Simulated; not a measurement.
## Band-structure calculation, with input and output: MgO$_{2}$ (part 2 of 2)

Continued. System: MgO$_{2}$ (Pa-3, 12 atoms in the cell). Method: DFT, PBE0, plane waves, PAW, no spin polarisation; cutoff 420 eV, 4×4×4 k-mesh, fixed occupations. The structure derives from a Materials Project entry. The geometry comes from this level: r2SCAN.

Geometry of the input (Å; fractional positions):
```
4.8340  0.0000  0.0000
0.0000  4.8340  0.0000
0.0000  0.0000  4.8340
Mg 0.0000  0.5000  0.5000
Mg 0.5000  0.5000  0.0000
Mg 0.5000  0.0000  0.5000
Mg 0.0000  0.0000  0.0000
O  0.4112  0.0888  0.9112
O  0.0888  0.9112  0.4112
O  0.9112  0.4112  0.0888
O  0.5888  0.5888  0.5888
O  0.4112  0.4112  0.4112
O  0.0888  0.5888  0.9112
O  0.9112  0.0888  0.5888
O  0.5888  0.9112  0.0888
```

### Output, continued
```
--- Stress (GPa, compression-positive) ---
       -1.351095       0.000000       0.000000
        0.000000      -1.351095       0.000000
        0.000000       0.000000      -1.351095
  P = ⅓ Tr σ = -1.3511 GPa (-13.511 kbar)
--- Band table (eV; the first three rows and the last of 11) ---
  k-point 0: bands = ["-71.7025", "-71.7007", "-71.7007", "-71.7007", "-36.6263", "-36.6263", "-36.6263", "-36.6180", "-36.6134", "-36.6134", "-36.6134", "-36.6114", "-36.6114", "-36.6047", "-36.6047", "-36.6047", "-17.5068", "-16.6554", "-16.6554", "-16.6554", "-10.6634", "-10.6634", "-10.6634", "-10.2227", "-0.3902", "-0.2534", "-0.2534", "-0.2534", "-0.0272", "-0.0272", "-0.0272", "0.6800", "0.6800", "1.7520", "1.7520", "1.7520", "3.2187", "3.2187", "3.2187", "4.7220", "4.7220", "4.7220", "5.2249", "5.2249", "13.2373", "13.2373", "13.2373", "13.2980", "14.5489", "19.0230", "19.0230"]
  k-point 1: bands = ["-71.7022", "-71.7010", "-71.7007", "-71.7007", "-36.6244", "-36.6244", "-36.6235", "-36.6178", "-36.6153", "-36.6138", "-36.6129", "-36.6121", "-36.6109", "-36.6082", "-36.6060", "-36.6060", "-17.3838", "-16.7810", "-16.6422", "-16.6421", "-10.6632", "-10.6606", "-10.6190", "-10.3090", "-0.8823", "-0.8259", "-0.5613", "-0.2892", "0.1463", "0.3031", "0.4652", "0.7918", "0.9396", "1.4149", "1.4462", "1.8138", "3.5610", "3.6706", "3.7116", "4.6636", "4.6866", "4.8777", "5.0073", "5.2043", "12.6242", "12.9199", "13.1367", "13.2105", "15.6270", "18.6356", "18.9342"]
  k-point 2: bands = ["-71.7016", "-71.7016", "-71.7007", "-71.7007", "-36.6201", "-36.6201", "-36.6199", "-36.6199", "-36.6161", "-36.6161", "-36.6143", "-36.6143", "-36.6091", "-36.6091", "-36.6087", "-36.6087", "-17.0837", "-17.0837", "-16.6288", "-16.6288", "-10.6600", "-10.6600", "-10.4850", "-10.4850", "-1.1148", "-1.1148", "-0.6021", "-0.6021", "0.3854", "0.3854", "0.7129", "0.7129", "1.1585", "1.1585", "1.6125", "1.6125", "4.2328", "4.2328", "4.3391", "4.3391", "4.4926", "4.4926", "5.1008", "5.1008", "12.4646", "12.4646", "13.0771", "13.0771", "17.1993", "17.1993", "18.8081"]
  k-point 10: bands = ["-71.7012", "-71.7012", "-71.7012", "-71.7012", "-36.6298", "-36.6298", "-36.6298", "-36.6298", "-36.6084", "-36.6084", "-36.6084", "-36.6084", "-36.6070", "-36.6070", "-36.6070", "-36.6070", "-16.8001", "-16.8001", "-16.8001", "-16.8001", "-10.7117", "-10.7117", "-10.7117", "-10.7117", "-0.5032", "-0.5032", "-0.5032", "-0.5032", "-0.0260", "-0.0260", "-0.0260", "-0.0260", "1.6707", "1.6707", "1.6707", "1.6707", "4.4760", "4.4760", "4.4760", "4.4760", "4.6374", "4.6374", "4.6374", "4.6374", "13.1727", "13.1727", "13.1727", "13.1727", "17.5481", "17.5481", "17.5481"]
```

### File rho_z.tsv
```
# z_ang	rho[e/angstrom^3]
# format = dft-planar-average/11
# lattice	4.833988145	0.000000000	0.000000000
# lattice	0.000000000	4.833988145	0.000000000
# lattice	0.000000000	0.000000000	4.833988145
# sites	12
# site	12	0.000000000	2.416994072	2.416994072
# site	12	2.416994072	2.416994072	0.000000000
# site	12	2.416994072	0.000000000	2.416994072
# site	12	0.000000000	0.000000000	0.000000000
# site	8	1.987543512	0.429450561	4.404537584
# site	8	0.429450561	4.404537584	1.987543512
# site	8	4.404537584	1.987543512	0.429450561
# site	8	2.846444633	2.846444633	2.846444633
# site	8	1.987543512	1.987543512	1.987543512
# site	8	0.429450561	2.846444633	4.404537584
# site	8	4.404537584	0.429450561	2.846444633
# site	8	2.846444633	4.404537584	0.429450561
0.000000	1.704710e0
0.134277	1.579012e0
0.268555	1.278903e0
0.402832	9.620055e-1
0.537110	7.266228e-1
0.671387	5.592280e-1
0.805665	4.167170e-1
0.939942	3.007640e-1
1.074220	2.311316e-1
1.208497	2.094402e-1
1.342774	2.311316e-1
1.477052	3.007640e-1
1.611329	4.167170e-1
1.745607	5.592280e-1
1.879884	7.266228e-1
2.014162	9.620055e-1
2.148439	1.278903e0
2.282717	1.579012e0
2.416994	1.704710e0
2.551272	1.579012e0
2.685549	1.278903e0
2.819826	9.620055e-1
2.954104	7.266228e-1
3.088381	5.592280e-1
3.222659	4.167170e-1
3.356936	3.007640e-1
3.491214	2.311316e-1
3.625491	2.094402e-1
3.759769	2.311316e-1
3.894046	3.007640e-1
4.028323	4.167170e-1
4.162601	5.592280e-1
4.296878	7.266228e-1
4.431156	9.620055e-1
4.565433	1.278903e0
4.699711	1.579012e0
```

### File v_z.tsv
```
# z_ang	v_es[eV]	v_tot[eV]
# format = dft-planar-average/11
# xc	pbe0
# density_cutoff_ev	1680
# datasets	Mg=:simpson_from_first_knot:soft:fock:shift=0	O=:simpson_from_first_knot:soft:fock:shift=0
# lattice	4.833988145	0.000000000	0.000000000
# lattice	0.000000000	4.833988145	0.000000000
# lattice	0.000000000	0.000000000	4.833988145
# sites	12
# site	12	0.000000000	2.416994072	2.416994072
# site	12	2.416994072	2.416994072	0.000000000
# site	12	2.416994072	0.000000000	2.416994072
# site	12	0.000000000	0.000000000	0.000000000
# site	8	1.987543512	0.429450561	4.404537584
# site	8	0.429450561	4.404537584	1.987543512
# site	8	4.404537584	1.987543512	0.429450561
# site	8	2.846444633	2.846444633	2.846444633
# site	8	1.987543512	1.987543512	1.987543512
# site	8	0.429450561	2.846444633	4.404537584
# site	8	4.404537584	0.429450561	2.846444633
# site	8	2.846444633	4.404537584	0.429450561
0.000000	-4.458660e0	-1.432158e1
0.134277	-3.828511e0	-1.357052e1
0.268555	-2.366953e0	-1.179633e1
0.402832	-6.001041e-1	-9.556460e0
0.537110	1.551572e0	-6.856298e0
0.671387	3.844104e0	-4.001453e0
0.805665	5.954629e0	-1.422678e0
0.939942	7.859765e0	7.997025e-1
1.074220	9.388689e0	2.568968e0
1.208497	9.975574e0	3.252067e0
1.342774	9.388689e0	2.568968e0
1.477052	7.859765e0	7.997025e-1
1.611329	5.954629e0	-1.422678e0
1.745607	3.844104e0	-4.001453e0
1.879884	1.551572e0	-6.856298e0
2.014162	-6.001041e-1	-9.556460e0
2.148439	-2.366953e0	-1.179633e1
2.282717	-3.828511e0	-1.357052e1
2.416994	-4.458660e0	-1.432158e1
2.551272	-3.828511e0	-1.357052e1
2.685549	-2.366953e0	-1.179633e1
2.819826	-6.001041e-1	-9.556460e0
2.954104	1.551572e0	-6.856298e0
3.088381	3.844104e0	-4.001453e0
3.222659	5.954629e0	-1.422678e0
3.356936	7.859765e0	7.997025e-1
3.491214	9.388689e0	2.568968e0
3.625491	9.975574e0	3.252067e0
3.759769	9.388689e0	2.568968e0
3.894046	7.859765e0	7.997025e-1
4.028323	5.954629e0	-1.422678e0
4.162601	3.844104e0	-4.001453e0
4.296878	1.551572e0	-6.856298e0
4.431156	-6.001041e-1	-9.556460e0
4.565433	-2.366953e0	-1.179633e1
4.699711	-3.828511e0	-1.357052e1
```

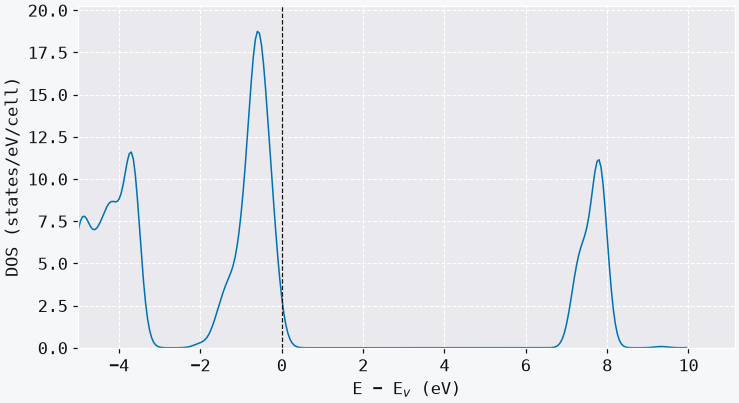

Fig. 1: Density of states (the curve is built from the levels of the k mesh with Gaussians 0.4 eV wide, which also blur the band edges), with energies from the valence-band top. There is a gap of 7.15 eV on the k-point mesh. Small ripples come from the finite k-point mesh.

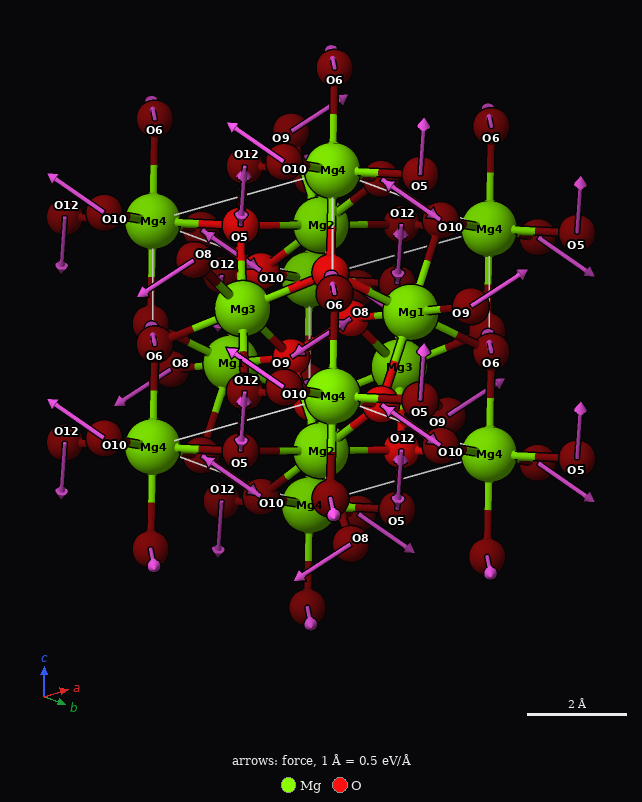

Fig. 2: Forces on the atoms as pink arrows (ball-and-stick view of the cell of the calculation, seen at an oblique angle; neighbours outside the cell are drawn fainter; atoms are numbered from 1 in the order of the input). The largest act on all 8 O atoms (0.74 eV/Å). The geometry is not a stationary point of this energy.

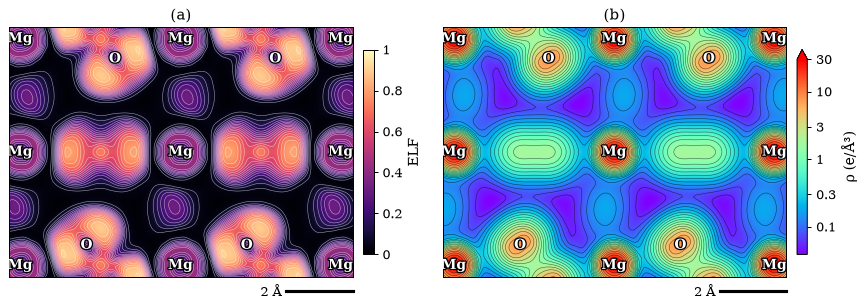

Fig. 3: (a) ELF; (b) valence pseudo-density on the (011) plane of the conventional cell. The section cuts through Mg and O sites. Mg–O (2.08 Å): ρ at the midpoint is about 0.36 e/Å³; the ELF is about 0.40 at the midpoint. Away from the nuclei the density in this plane falls to 0.04 e/Å³ at its lowest. In a PAW calculation such maps are meaningful between the atoms, not at the nuclei.

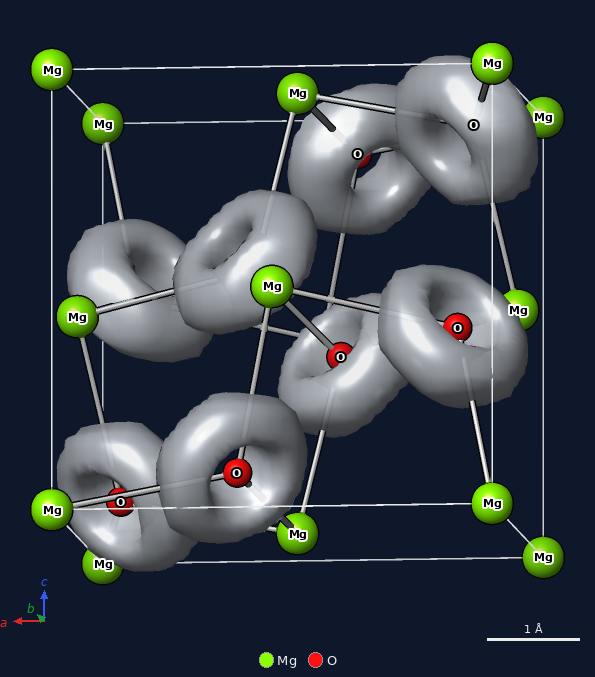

Fig. 4: Isosurface of the electron localisation function at 0.8 (grey), seen at an oblique angle. Only the valence region is drawn (cores and ρ < 0.01 e/Å³ removed). Sticks mark near contacts. The outline is the cell set on symmetry axes. Values along some short contacts: O–O (1.49 Å): the ELF peaks at about 0.75 between the atoms, which marks localised, shared-pair bonding. Mg–O (2.08 Å): the ELF is about 0.40 at the midpoint.

### Summary

- outcome: converged
- space group (tolerance 0.01 Å): Pa-3 (205)
- electrons treated: 88
- free energy: −12235.7328 eV
- Fermi energy: 5.225 eV
- gap on the k-point mesh: 7.15 eV
- pressure: −1.35 GPa
- largest force (length of the vector): 0.738 eV/Å
- hardware: 1 × NVIDIA H100 80GB HBM3, 2 threads of AMD EPYC (Zen 3), 144 GiB of memory available, shared host
- wall time: 41 s (CPU time 64 s)
- peak memory: 2.2 GiB

### Remarks

Warnings of the run: the exchange loop's threshold is looser than advised for the stress; the SCF threshold is looser than advised for the printed stress.
